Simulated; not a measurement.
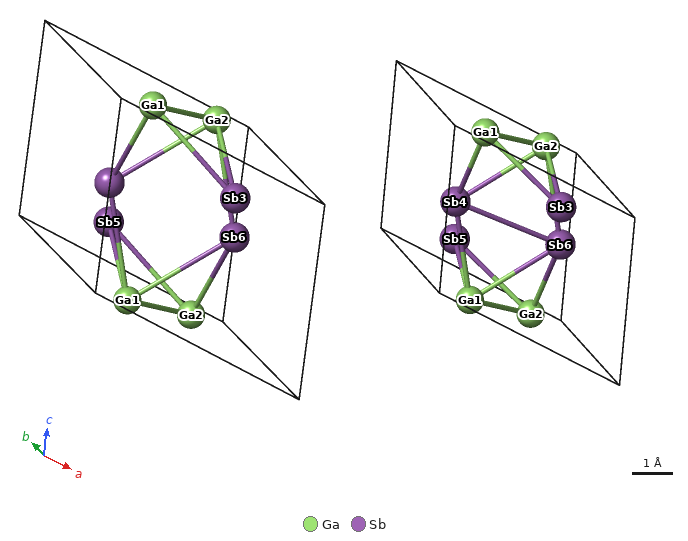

Two geometries of crystalline GaSb$_{2}$ (a generated structure, set up in I4/mcm) (coarse preliminary run), drawn at one scale. One is the start of a relaxation, the other its converged end. The picture is a ball-and-stick view of the cell of the calculation, seen slightly off an axis.

Computed with DFT PBEsol, scalar-relativistic, plane waves, PAW. Set-up: plane-wave cutoff 420 eV; k-point mesh 6 × 6 × 6; occupations gaussian; smearing width 0.1 eV; no spin polarisation; cell and atoms relaxed; force threshold 0.05 eV/Å; at most 60 steps.

Which one is relaxed?

Answer. The left one is the relaxed one. Case: V → Ga on all its sites, cell and atoms relaxed. The largest moves relative to the cell, 0.17 Å, are those of Sb3, Sb4, Sb5 and Sb6. Sb6 goes along [1 −1 0]. Ga stays in place. Cell: a = b = c 5.103 → 5.826 Å (+14.2 %), α 105.3° → 102.8°, β 105.3° → 102.8°, γ 118.2° → 123.8°. Volume +44.3 %. Near-neighbour distances that change, for instance: Sb3–Sb5 3.083 → 3.550 Å, Ga1–Sb3 2.678 → 3.123 Å, Sb3–Sb5 (another image) 2.754 → 2.888 Å, Ga1–Ga2 2.619 → 2.745 Å. Bond angles that change, for instance: Ga1–Sb4–Ga1 144.7° → 137.8°, Ga1–Sb4–Sb6 107.7° → 111.1°. The space group stays I4/mcm (No. 140). Over 7 accepted moves (9 points after the start) the energy falls by 841 meV per atom. The largest force component goes from 0.35 to 0.017 eV/Å. The pressure goes from 50.14 to −0.02 GPa. The SCF was repeated twice at an unchanged geometry on a basis and grid sized afresh for the cell, which shifted the energy by 17.3 meV per atom at most.

Cost: the PBEsol cell relaxation behind this (6 atoms in its input) needed 1.8 min of wall time on one thread of Arm Neoverse V2, with a peak memory of 0.5 GiB. The command was `dft run input.yaml --threads 1 --pin off --max-ram 2560MiB --backend cpu --events-out ev --progress --plain --runs-dir out`. The host was shared with other jobs. The program was a development build.
